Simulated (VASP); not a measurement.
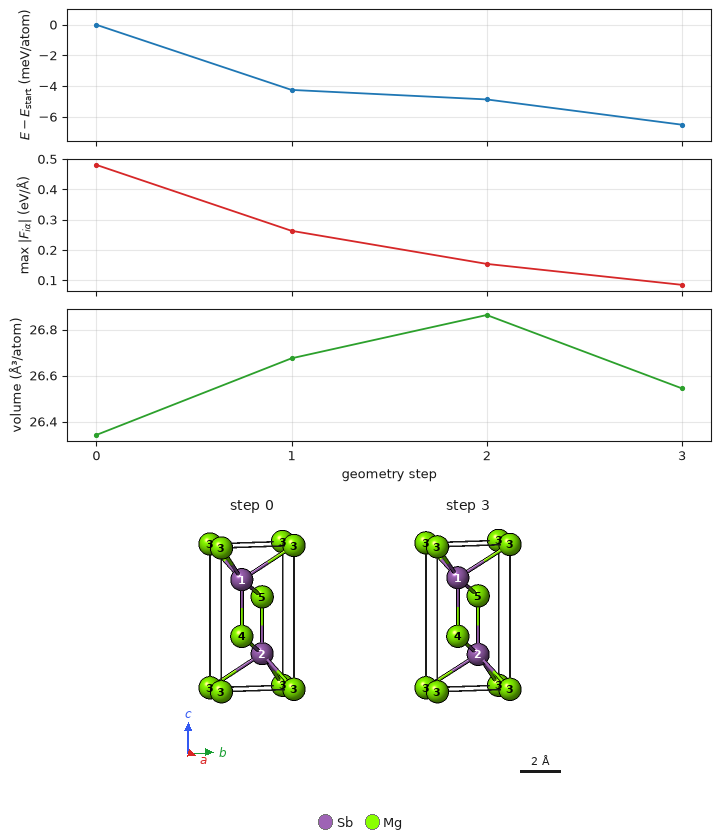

First and last geometry of a relaxation of a crystal of Mg$_{3}$Sb$_{2}$ (set up in P-3m1), with the history of the run. Style: ball-and-stick. Shown: the cell of the calculation, from a free direction.

The run lets cell and atoms move.

The calculation used Kohn-Sham DFT of a periodic cell, PBE, VASP PAW PBE potentials, gw in VASP.

Input file:
```
ALGO = Fast
EDIFF = 1E-7
EDIFFG = -0.01
ENCUT = 680
GGA = PE
IBRION = 2
ISIF = 3
ISMEAR = -1
LASPH = True
LCHARG = False
LREAL = False
LWAVE = False
NELM = 80
NSW = 40
PREC = Accurate
SIGMA = 0.05
```

Command:
```bash
cat potpaw_PBE.64/Sb_d_GW/POTCAR potpaw_PBE.64/Mg_sv_GW/POTCAR > POTCAR
mpirun -np 1 vasp_std > vasp.out
```

Q: Read the history and describe the run.

A: The run was cut off at its time limit before it had confirmed the relaxation, so the last structure need not be the relaxed one. The energy falls by 6.5 meV per atom in 3 geometry steps. Largest force component: 0.48 eV/Å at the start, 0.085 eV/Å at the end. The pressure goes from 0.53 to −0.18 GPa. The largest moves relative to the cell, 0.053 Å, are those of Sb1 and Sb2. Sb2 goes along −c. Largest moves by element: Sb 0.053 Å, Mg 0.015 Å. The volume changes by +0.8 %, with a = b unchanged at 4.582 Å, c 7.244 → 7.299 Å (+0.8 %). Among the contacts that change: Sb1–Mg4 2.861 → 2.951 Å, Sb1–Mg3 3.146 → 3.124 Å, Sb1–Mg5 2.820 → 2.836 Å. The space group stays P-3m1 (No. 164).

```csv
step,"E − E(0), meV/atom","largest force component, eV/Å","pressure, GPa","volume, Å³/atom"
0,0.00,0.4808,0.53,26.342
1,-4.24,0.2634,-0.23,26.675
2,-4.86,0.1543,-0.61,26.863
3,-6.51,0.0853,-0.18,26.544
```

Run time: the PBE cell relaxation behind this (5 atoms in its input) was stopped at its time limit after 55 min of wall time on one MPI rank of Intel Xeon Platinum 8488C (Sapphire Rapids). The host was shared with other jobs.
